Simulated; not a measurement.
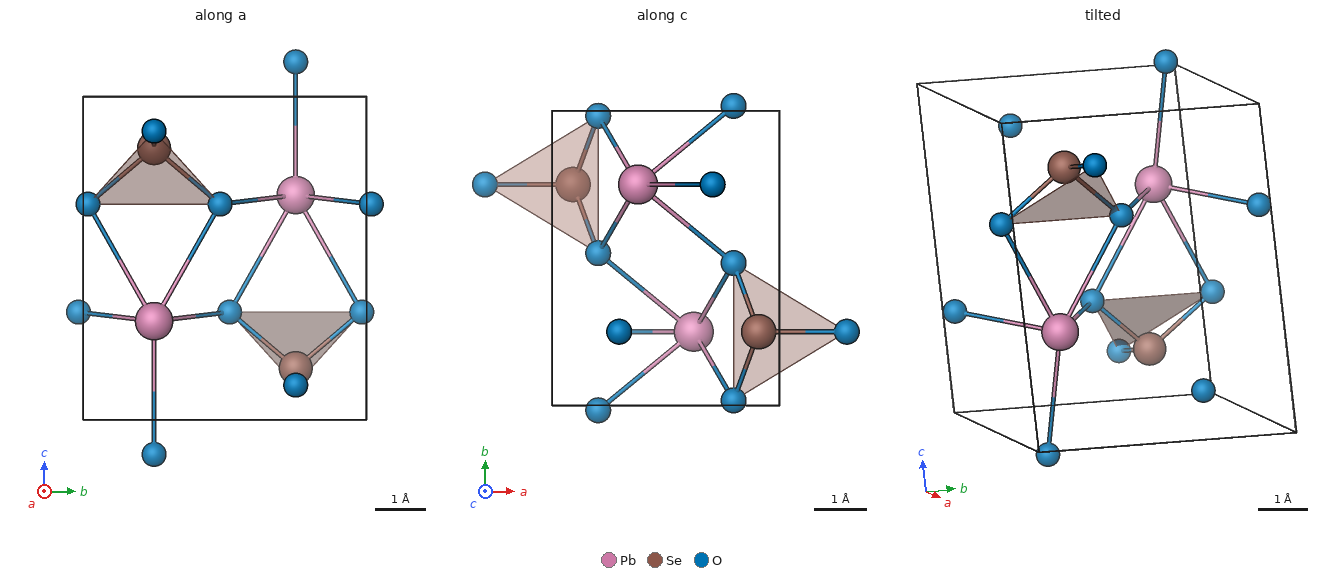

Polyhedral drawing of the structure, looking along the a axis, along the c axis and slightly off an axis. One conventional unit cell is framed, with atoms on its boundary repeated. Some neighbours outside the box are added. Cell: a = 4.600 Å, b = 5.673 Å, c = 6.789 Å, α = 90.00°, β = 107.54°, γ = 90.00°.

Its composition is PbSeO3. The symmetry is that of P2_1/m (No. 11), on a primitive monoclinic lattice. The cell comprises 2 formula units: 2 Pb, 2 Se, 6 O. Counting contacts within bonding distance, the coordination numbers are Pb 5, Se 3 and O 2 to 3 (mean 2.7).

The model was built from a structure as deposited in the Crystallography Open Database. Cell shown after relaxation with DFT PBE, scalar-relativistic, plane waves, PAW.

The PBE cell relaxation behind this (10 atoms in its input) took 6 min of wall time on one thread of Arm Neoverse V1, with a peak memory of 0.62 GiB. The host was shared, so the time is rough. The program was a development build.
